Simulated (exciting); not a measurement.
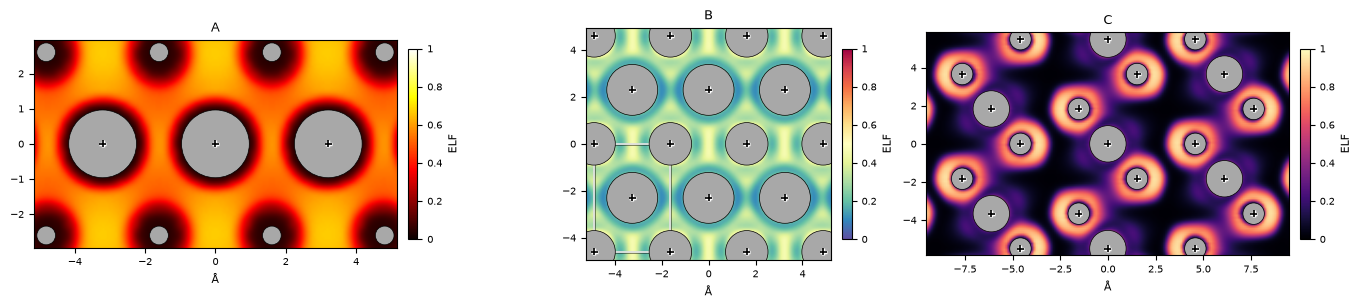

The ELF of 3 systems, each on a plane through atoms (crosses mark nuclei in the plane; grey discs cover the cores).

These are results of Kohn-Sham DFT of a periodic cell, PBEsol, all-electron LAPW+lo, shipped species files in exciting sodium, not measurements.

System 1: MoS2, the (110) plane of the conventional cell. Space group R-3m; not relaxed (largest force 0.8 eV/Å).

```
CELL_PARAMETERS angstrom
3.17100 0.00000 0.00000
-1.58550 2.74617 0.00000
0.00000 0.00000 18.34499
ATOMIC_POSITIONS crystal
Mo 0.00000 0.00000 0.00000
Mo 0.66667 0.33333 0.33333
Mo 0.33333 0.66667 0.66667
S 0.00000 0.00000 0.25000
S 0.66667 0.33333 0.58333
S 0.33333 0.66667 0.91667
S 0.66667 0.33333 0.08333
S 0.33333 0.66667 0.41667
S 0.00000 0.00000 0.75000
```

System 2: Mg, the (100) plane of the conventional cell. Space group P6₃/mmc.

System 3: ZrRu, the (011) plane of the conventional cell. Space group Pm-3m.

Q: Which map belongs to which system?

A: Panel A is system 2, Mg: the plane holds Mg. Mg–Mg (3.21 Å): the ELF reaches about 0.60 near the midpoint. Panel B is system 3, ZrRu: the plane holds Ru and Zr. Zr–Ru (2.82 Å): the ELF is about 0.25 at the midpoint: no localised pair shows between them. Panel C is system 1, MoS2: the plane holds Mo and S. Mo–S (2.39 Å): the ELF peaks at about 0.80 in the valence shell of S, 0.8 Å from its nucleus, and is about 0.40 at the midpoint.

Cost: 3 timed runs behind this (PBEsol single point; inputs of 2 to 3 atoms) took 72 s to 9.6 min of wall time each, on one thread of various AMD EPYC and Arm Neoverse processors. Launch command: `OMP_NUM_THREADS=1 exciting_smp`. The hosts were shared with other jobs.
